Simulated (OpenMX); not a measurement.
SnS$_{2}$

Input

```
from ase.io import read
from ase.calculators.openmx import OpenMX

atoms = read('POSCAR')

def calculator():
    omx = OpenMX(
        label='SnS2',
        command='openmx',
        nohup=True,
        xc='LSDA-PW',
        kpts=(9, 9, 5),
        system_currentdirectory='./',
        data_path='./DFT_DATA13',
        level_of_fileout=1,
        definition_of_atomic_species=[['Sn', 'Sn7.0-s3p2d2', 'Sn_CA13'], ['S', 'S7.0-s2p2d1f1', 'S_CA13']],
        atoms_speciesandcoordinates_unit='Ang',
        atoms_speciesandcoordinates=[['1', 'Sn', '0', '0', '0', 7.25, 6.75], ['2', 'S', '0', '0', '0', 3.0, 3.0], ['3', 'S', '0', '0', '0', 3.0, 3.0]],
        scf_spinpolarization='on',
        scf_electronictemperature=580.226,
        scf_energycutoff=500.0,
        scf_maxiter=100,
        scf_eigenvaluesolver='band',
        scf_mixing_type='rmm-diisk',
        scf_init_mixing_weight=0.05,
        scf_min_mixing_weight=0.001,
        scf_max_mixing_weight=0.3,
        scf_mixing_history=25,
        scf_mixing_startpulay=8,
        scf_criterion=1e-08,
    )
    return omx

atoms.calc = calculator()
print('stress_eV_A3', atoms.get_stress().round(8).tolist())
print('forces_eV_A', atoms.get_forces().round(6).tolist())
print('energy_eV', round(atoms.get_potential_energy(), 6))
```

Launched as:

```sh
python run.py > run.log
```

Below, planes, directions and counts refer to the conventional cell (a = 3.81 Å, b = 3.81 Å, c = 6.15 Å, α = 90.00°, β = 90.00°, γ = 120.00°).

Space group P-3m1; not relaxed (largest force 0.8 eV/Å); computed pressure about −8 GPa in this cell; spin-polarised.

Computed with Kohn-Sham DFT of a periodic cell, LDA-PW92, OpenMX 2013 LDA set in OpenMX 3.8.5.

**Predict the valence pseudo-density between the atoms.**

Sn–S (2.68 Å): ρ at the midpoint is about 0.35 e/Å³.

**Metal or insulator at this level of theory?**

It is gapped, with a Kohn–Sham gap of 0.95 eV on the k-point mesh (the band edges may lie off the mesh, which would make the gap smaller).

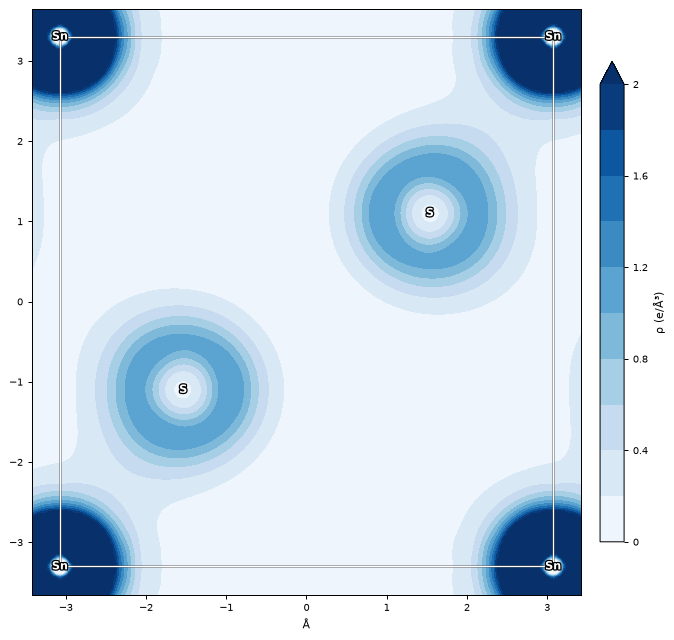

Computed valence pseudo-density on the (110) plane of the conventional cell. 

Core electrons are replaced by pseudopotentials, and the valence fields are smoothed inside the atomic spheres.

The OpenMX run behind this (3 atoms in its input) took 4.4 min on one thread of Intel Xeon at 2.6 GHz (Ice Lake). The host was shared with other jobs.
